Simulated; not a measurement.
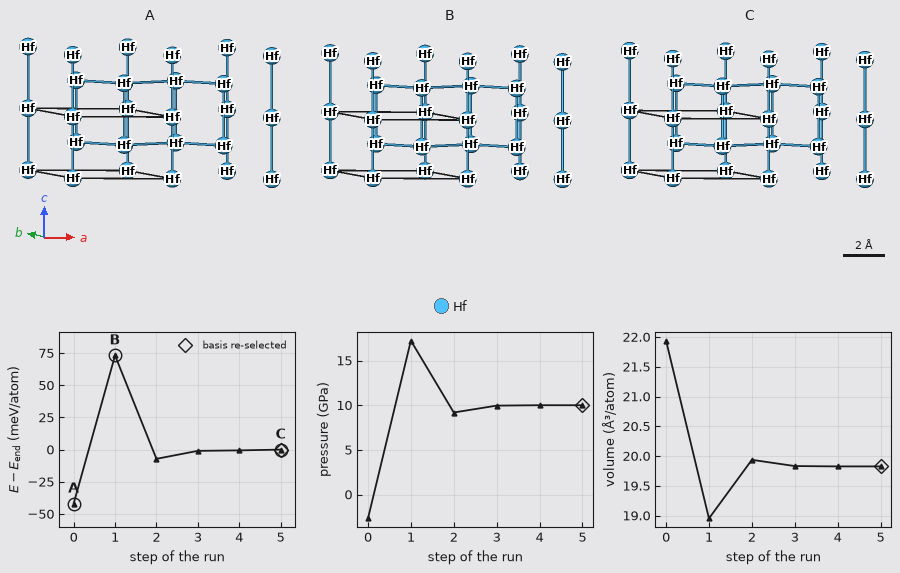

Frames of a relaxation of crystalline Hf (set up in P6/mmm), marked on the history of the run. The picture is a ball-and-stick view of the cell of the calculation, repeated 2 × 1 × 2 with one cell outlined, seen from a free direction.

The run lets cell and atoms move.

Theory: Kohn-Sham DFT of a periodic cell, PBEsol, built-in PAW.

The input:
```yaml
crystal:
  lattice:
    - [4.962329544, 0.0, 0.0]
    - [-2.481164772, 4.297503447, 0.0]
    - [0.0, 0.0, 3.08623225]
  atoms:
    - { symbol: Hf, position: [0.0, 0.0, 0.0] }
    - { symbol: Hf, position: [0.3333333333, 0.6666666667, 0.5] }
    - { symbol: Hf, position: [0.6666666667, 0.3333333333, 0.5] }
hamiltonian:
  xc: pbesol
  pseudopotentials: { kind: paw }
kpoints:
  mp_grid: { grid: [6, 6, 9] }
scf:
  occupations: { method: fermi_dirac, width: 0.05 }
output:
  forces: true
  stress: true
  eigenvalues: true
relax:
  f_tol: 0.01
  max_steps: 40
  cell: { stress_tol: 0.05, p_target: 10.0 }
```

Run as
```bash
dft run input.yaml --threads 2 --pin off --max-ram 5632MiB --backend cpu --events-out ev --progress --plain --runs-dir out
```

Q: What happens along the run?

A: No atom moves by more than 0.005 Å relative to the cell. The volume changes by −9.6 %, with a = b 4.962 → 4.792 Å (−3.4 %), c 3.086 → 2.991 Å (−3.1 %). Some distances before and after: Hf–Hf 3.254 → 3.145 Å, Hf–Hf 2.865 → 2.767 Å, Hf–Hf 3.086 → 2.991 Å. The space group stays P6/mmm (No. 191). The energy rises by 42.0 meV per atom in 4 accepted moves (5 points after the start). With the target pressure of 10 GPa, the enthalpy E + pV changes by −89.9 meV per atom. All forces vanish by symmetry, so only the cell relaxes. The pressure goes from −2.68 to 10.00 GPa. At 1 point the geometry stayed and the basis and grid were re-selected for the new cell (energy shift of 0.6 meV per atom at most each time). Cost: 20 s on 2 threads of Intel(R) Xeon(R) Platinum 8259CL CPU @ 2.50GHz (Skylake/Cascade Lake), on a shared host, peak memory 0.48 GiB. Energy changes below include the shifts from bases selected anew. From step 0 to 1: volume −13.6 %, energy +115 meV per atom. From step 1 to 5: volume +4.6 %, energy −73.2 meV per atom.

```csv
step,"E − E(0), meV/atom","pressure, GPa","volume, Å³/atom",note
0,0.00,-2.68,21.939,
1,115.13,17.23,18.952,
2,34.80,9.18,19.937,
3,41.00,9.95,19.832,
4,41.38,10.00,19.826,
5,41.96,10.00,19.826,"same geometry, new basis"
```
